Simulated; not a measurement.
System: TaN, space group P-6m2 (No. 187).

Input file:
```
crystal:
  lattice:
    - [2.9042417718, 0.0, 0.0]
    - [-1.4521208859, 2.5151471531, 0.0]
    - [0.0, 0.0, 2.8487328219]
  atoms:
    - { symbol: Ta, position: [0.3333333333, 0.6666666667, 0.5] }
    - { symbol: "N", position: [0.0, 0.0, 0.0] }
basis:
  ecutwfc: 420
kpoints:
  mp_grid: { grid: [18, 18, 14] }
hamiltonian:
  xc: lda
scf:
  occupations: { method: fermi_dirac, width: 0.15 }
output:
  eigenvalues: true
phonons:
  method: dfpt
  eigenvectors: true
```

Command:
```bash
dft run input.yaml --threads 1 --pin off --max-ram 3072MiB --backend cpu --events-out ev --progress --plain --runs-dir out
```

Method: harmonic phonon frequencies at the zone centre with atoms at rest in the given cell, without the long-range term of polar modes, the three translations left out, imaginary frequencies are negative; plane waves with PAW datasets, Γ-centred k mesh. Level: LDA, no spin polarisation.

wave cutoff 420 eV; k mesh 18×18×14; occupations Fermi–Dirac; smearing width 0.15 eV; pressure 1 GPa; phonon method linear response.

Predict the zone-centre optical phonon frequencies (the three acoustic modes are left out).

No frequency is imaginary, so the structure is stable to these displacements (zone-boundary modes weren't tested here). The highest mode lies at 572.2 cm⁻¹. The optical modes lie at 543.9 (×2), 572.2 cm⁻¹.

```csv
frequency (cm⁻¹)
543.9
543.9
572.2
```

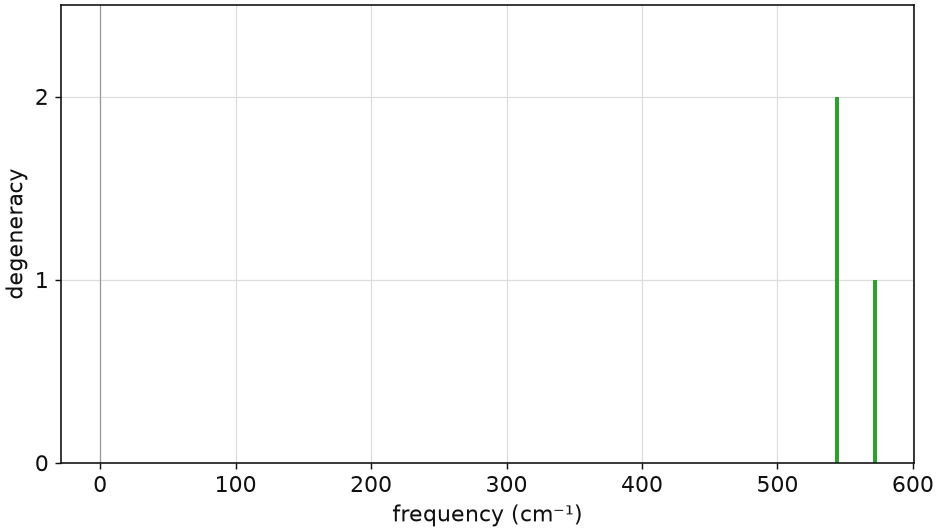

Limits of the calculation: metal sensitive to the k mesh.

Cost: the LDA phonon run behind this took 33 s of wall time on one thread of AMD EPYC 9R45 (Zen 5), with a peak memory of 0.91 GiB. The host was shared, and the program was a development build.
